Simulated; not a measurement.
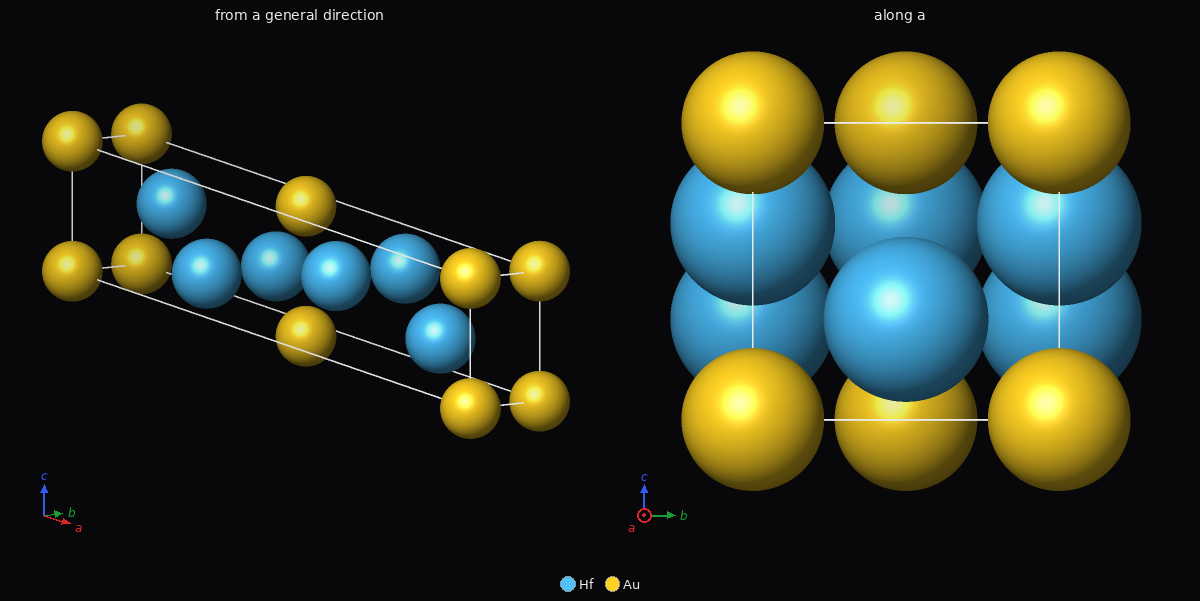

We look at a spheres-only model of the crystal from a general direction and along the a axis. The edges of the conventional unit cell are marked.

The lattice constants are a = 12.101 Å, b = 3.252 Å, c = 3.252 Å, α = 90.00°, β = 104.44°, γ = 90.00°.

Determine the stoichiometry.

Answer. Hf2Au. The cell holds 4 Hf, 2 Au, counting shared atoms by their share.

Which of the Bravais lattices applies?

Answer. Base-centred monoclinic.

Give the space group.

Answer. C2/m (No. 12), with Hf on 4i and Au on 2a.

Starting structure: a structure based on an entry of the Crystallography Open Database. Later steps of the study changed the cell or its atoms. It was set up as input for a calculation with the program.

The PBE relaxation behind this (6 atoms in its input) was stopped at its time limit after 3.2 min of wall time on one thread (processor not recorded). The program was a development build.
